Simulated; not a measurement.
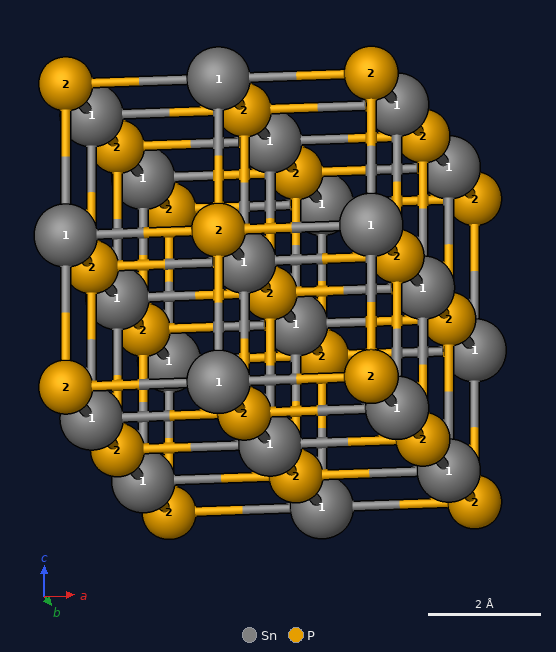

The starting point is a symmetric starting cell of SnP. Style: ball-and-stick. Shown: the conventional cell (4 times the calculation's cell), repeated 1 × 2 × 1 with one cell outlined, from a free direction. Lengths and directions refer to the drawn axes.

Computed with DFT PBE, scalar-relativistic, plane waves, PAW. (plane-wave cutoff 420 eV; k-point mesh 14 × 14 × 14; occupations gaussian; smearing width 0.1 eV; no spin polarisation)

Change: All lengths are scaled by +3.8 % (volume +11.9 %), the atoms keeping their fractional coordinates. No relaxation follows. The starting cell wasn't computed here and needn't be at equilibrium, so the pressure needn't be due to the change alone.

What does the calculation give for the changed structure?

Answer. Among the bonded contacts that change: P–Sn 2.779 → 2.886 Å. The space group stays Fm-3m (No. 225). The pressure is −5.6 GPa (not all of it need come from the change, since the unchanged cell can be under pressure at this level too). All forces vanish by symmetry.

Drawn alike, the variant:

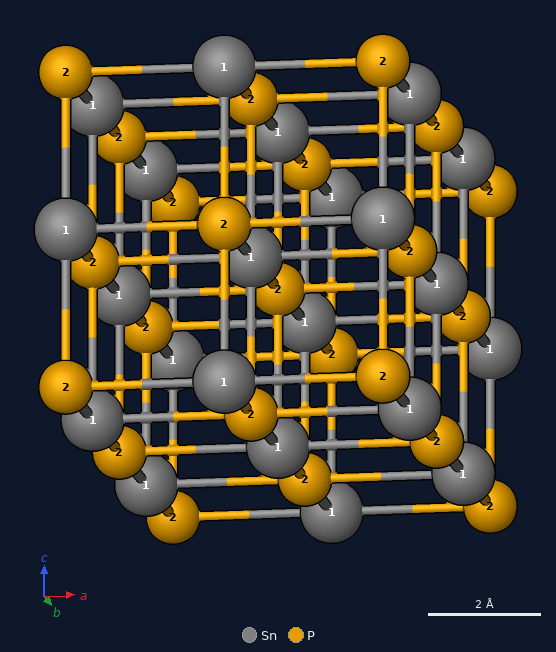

The PBE single point behind this (2 atoms in its input) took 3.9 s of wall time on one thread (processor not recorded). The program was a development build.
